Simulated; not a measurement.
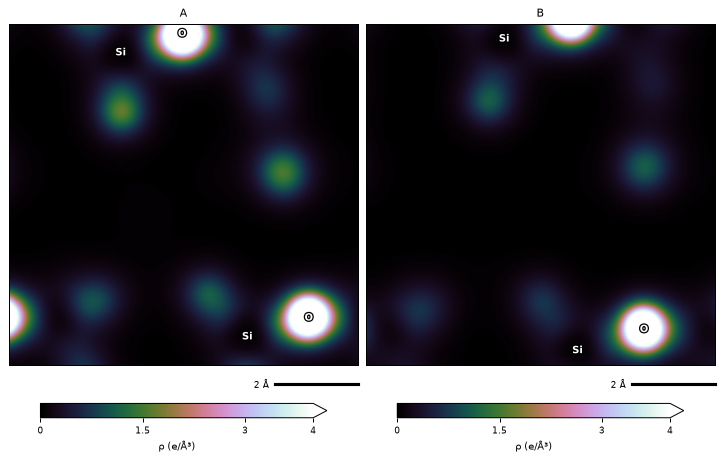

SiO2. The valence pseudo-density of two cells that differ in size and shape, on the (111) plane of each (indices in the axes of the calculation cell), at one length scale and on one colour scale: B has 15.7 Å³ an atom and A 12.3.

Space group P6₂22.

Theory: DFT PBE, scalar-relativistic, plane waves, PAW.

The larger cell:

```
CELL_PARAMETERS angstrom
5.51329 0.00000 0.00000
-2.75664 4.77465 0.00000
0.00000 0.00000 5.36130
ATOMIC_POSITIONS crystal
Si 0.50000 0.00000 0.00000
Si 0.50000 0.50000 0.33333
Si 0.00000 0.50000 0.66667
O 0.41593 0.20796 0.16667
O 0.20796 0.41593 0.50000
O 0.79204 0.20796 0.83333
O 0.58407 0.79204 0.16667
O 0.79204 0.58407 0.50000
O 0.20796 0.79204 0.83333
```

The smaller cell: a = 4.697 Å, b = 4.697 Å, c = 5.808 Å, α = 90.00°, β = 90.00°, γ = 120.00°.

> What changes from the larger cell to the smaller?

From the larger cell to the smaller, the shortest Si–O contact goes from 1.69 to 1.56 Å, and the density at its midpoint from 1.1 to 1.4 e/Å³; the pressure goes from −16 to 27 GPa; the Kohn–Sham gap goes from 4.5 eV to 5.8 eV.

Timing: of two timed runs behind this (PBE single point; inputs of 9 atoms), the shorter took 3 s of wall time and the longer 3.8 s, on 2 threads of Intel Xeon at 2.6 GHz (Ice Lake). The hosts were shared with other jobs. The program was a development build.
